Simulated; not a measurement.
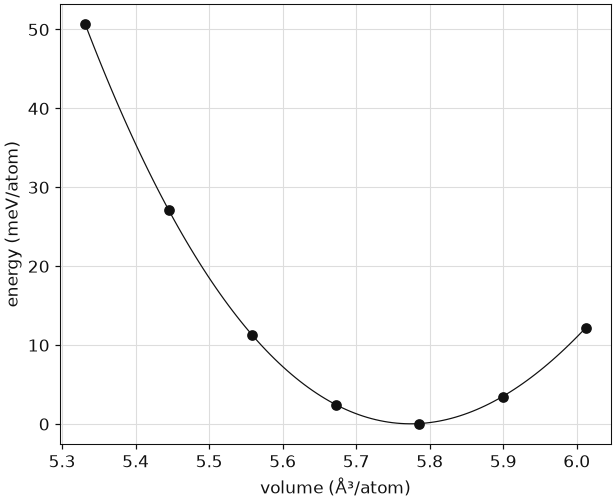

The figure shows the energy against volume for C, space group P6_3/mmc (No. 194).

The given structure:
```
CELL_PARAMETERS angstrom
2.52210 0.00000 0.00000
-1.26105 2.18420 0.00000
0.00000 0.00000 4.11860
ATOMIC_POSITIONS crystal
C 0.66667 0.33333 0.93750
C 0.33333 0.66667 0.43750
C 0.66667 0.33333 0.56250
C 0.33333 0.66667 0.06250
```

How it was computed, with an electronic-structure code: plane-wave DFT, no spin polarisation; energies at scaled volumes of the given cell, shape and fractions fixed, counted from the fit's minimum, third-order Birch-Murnaghan fit. Level: revPBE.

- k mesh: 12×12×7
- occupations: Fermi–Dirac
- smearing width: 0.05 eV
- potentials: built-in PAW
- wave cutoff: 420 eV
- density cutoff: 1680 eV

From this curve and the settings, what does the calculation give for the pressure at the same points?

The pressure falls from 39.03 GPa at volume 5.3318 Å³/atom to −15.83 GPa at 6.0124 Å³/atom, and changes sign near 5.77 Å³/atom.

| volume (Å³/atom) | pressure (GPa) |
| --- | --- |
| 5.3318 | 39.03 |
| 5.4452 | 27.64 |
| 5.5587 | 17.25 |
| 5.6721 | 7.80 |
| 5.7856 | −0.82 |
| 5.8990 | −8.67 |
| 6.0124 | −15.83 |

Note: the functional was run on potentials made for another functional; shape and atomic fractions are frozen while scaling, which makes layered, chain and framework solids too stiff.

Run time: the revPBE equation of state behind this (4 atoms in its input) needed 5 s of wall time on 2 threads of AMD EPYC 7B13 (Zen 3). The host was shared with other jobs. The program was a development build.
